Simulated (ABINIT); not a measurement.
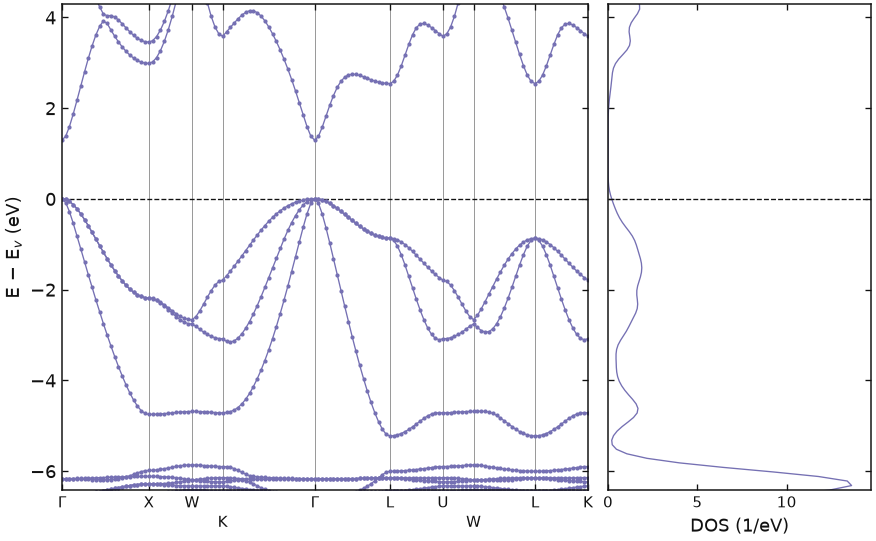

Band structure and density of states. Energies are counted from the top of the valence band. The path runs straight from each named point to the next. The DOS curve is built from the levels of the k mesh with Gaussians 0.55 eV wide, which also blur the band edges; ripples of that width can come from the mesh.

**Which Bravais lattice do the labels of the path belong to?**

A face-centred cubic lattice: the path Γ–X–W–K–Γ–L–U–W–L–K runs through the special points of its Brillouin zone.

System: zincblende ZnSe, space group F-43m, 2 atoms in the primitive cell; cubic a = 5.668 Å.

Method: PBE, JTH PAW PBE v2.0, no spin polarisation, no spin-orbit coupling, 8×8×8 k mesh, 599 eV cutoff, Fermi-Dirac smearing of 0.05 eV (ABINIT).

**What does the band structure say about the gap?**

The bands leave a gap. The gap along this path is 1.29 eV and direct: both edges lie at Γ.

**What are the direct gaps at X, U and K?**

The direct gaps are 5.17 eV at X, 5.38 eV at U and 5.38 eV at K.

Spin-orbit coupling is left out, which matters for Se. LDA, GGA and most meta-GGA functionals understate gaps.

Timing: the PBE band structure behind this (2 atoms in its input) needed 2.2 min on one thread of Arm Neoverse V1. Command: `abinit run.abi > log 2>&1`. The host was shared, so the time is rough.
